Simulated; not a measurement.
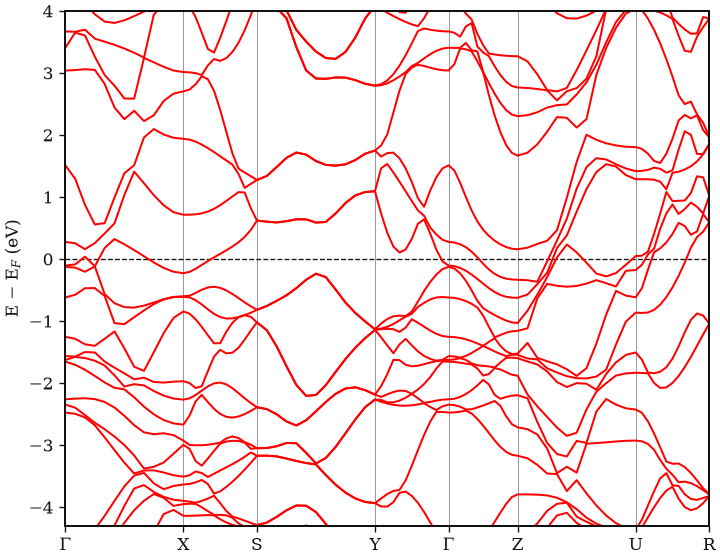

Band structure. Energies are counted from the Fermi level. The path runs straight from each named point to the next.

### Which Bravais lattice do the labels of the path belong to?

A primitive orthorhombic lattice: the path Γ–X–S–Y–Γ–Z–U–R runs through the special points of its Brillouin zone.

Structure: NbRh, space group Pmma (No. 51), 4 atoms in the cell; a = 4.51 Å, b = 2.81 Å, c = 4.81 Å, α = 90.00°, β = 90.00°, γ = 90.00°.

Computed with an electronic-structure code: LDA, all-electron LAPW, no spin polarisation, no spin-orbit coupling, 6×9×6 k mesh, Fermi-Dirac smearing of 0.05 eV.

### Metal, semiconductor or insulator?

A metal: bands cross the Fermi level along this path.

### Which levels at Γ lie nearest to the Fermi level?

At Γ the nearest levels lie 0.11 eV below and 0.28 eV above the Fermi level.

The cell is at −3 GPa in this functional. Bands are joined in order of energy, so crossings between the computed points show as kinks or gaps. In reduced coordinates of the cell that was run, X is (0, −0.5, 0), S is (−0.5, −0.5, 0), Y is (−0.5, 0, 0), Z is (0, 0, −0.5), U is (0, −0.5, −0.5) and R is (−0.5, −0.5, −0.5).

Cost: the LDA band structure behind this (4 atoms in its input) took 58 s of wall time on 2 threads of Arm Neoverse V2, with a peak memory of 0.81 GiB. Command: `dft run input.yaml --threads 2 --pin off --max-ram 8192MiB --backend cpu --events-out ev --progress --plain --runs-dir out`. The host was shared with other jobs. The program was a development build.
